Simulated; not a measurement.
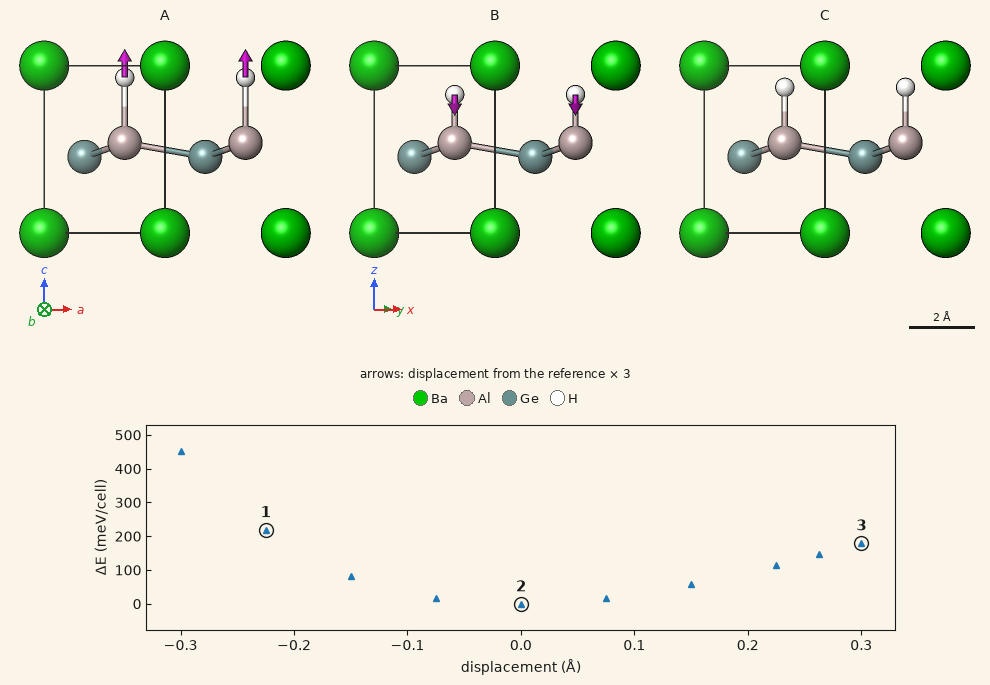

A scan of crystalline BaAlGeH (P3m1): the whole H sublattice is shifted rigidly, along Cartesian [0 0 1], all else fixed. The frames are shuffled; the numbered points of the plot belong to them. Style: ball-and-stick. Shown: the cell of the calculation, repeated 2 × 2 × 1 with one cell outlined, along the b axis. Purple arrows: displacements from the reference.

Level of theory: DFT r2SCAN, scalar-relativistic, plane waves, PAW. (plane-wave cutoff 500 eV; k-point mesh 6 × 6 × 6; occupations gaussian; smearing width 0.05 eV; no spin polarisation). Energies (free energies at the smearing named) are counted from the cell as listed in its source, which wasn't relaxed.

Which frame belongs to which numbered point?

Answer. Point 1 is frame B (the displacement −0.225 Å, 220 meV/cell); 2 is frame C (the displacement 0.00 Å, 0 meV/cell); 3 is frame A (the displacement 0.30 Å, 180 meV/cell). The lowest computed point lies at the displacement 0.00 Å (0 meV/cell). The end points stand at 453 meV/cell (−0.30 Å) and 180 meV/cell (0.30 Å). The curvature at zero is about 6.4 eV/Å² per cell. The well is lopsided: at ±0.3000 Å the energy is 2.5 times higher on the negative side. At the highest point the shortest interatomic distance is 1.43 Å, against 1.73 Å in the reference. The distortion keeps the space group P3m1.

Time and hardware: 10 of the runs behind this (r2SCAN single point; inputs of 4 atoms) took 14 to 18 s of wall time each (median 15 s), on one thread of Arm Neoverse V1. Launch command: `dft run input.yaml --threads 1 --pin off --max-ram 2560MiB --backend cpu --events-out ev --progress --plain --runs-dir out`. The hosts were shared with other jobs. The program was a development build.
